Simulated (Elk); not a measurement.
Input structure:

```
CELL_PARAMETERS angstrom
3.62701 0.00000 0.00000
0.00000 3.62701 0.00000
0.00000 0.00000 3.62701
ATOMIC_POSITIONS crystal
Cu 0.00000 0.00000 0.00000
Cu 0.00000 0.50000 0.50000
Cu 0.50000 0.00000 0.50000
Cu 0.50000 0.50000 0.00000
```

**What would you see if this were drawn?**

The element is copper. Space group: Fm-3m (No. 225). Lattice: face-centred cubic. Prototype: face-centred cubic (Cu type). The cell holds four atoms. Cu bonds to twelve Cu in a cuboctahedral arrangement at 2.56 Å. The bonds build a three-dimensional framework.

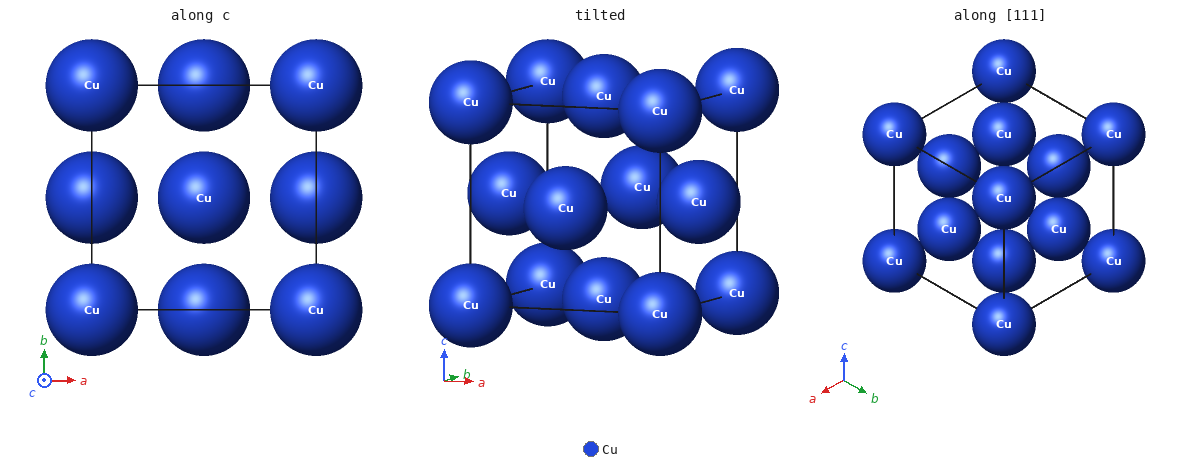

This spheres-only model is shown along the c axis, slightly off an axis and along [111]. The wireframe shows the conventional unit cell.

It derives from a structure as deposited in the Crystallography Open Database. The cell was then strained or its atoms displaced on purpose. It was run through Elk as a DFT input.

Timing: the Elk run behind this took 18 s (wall time) on one thread of Arm Neoverse V2. The command was `OMP_NUM_THREADS=1 elk`. The host was shared, so the time is rough.
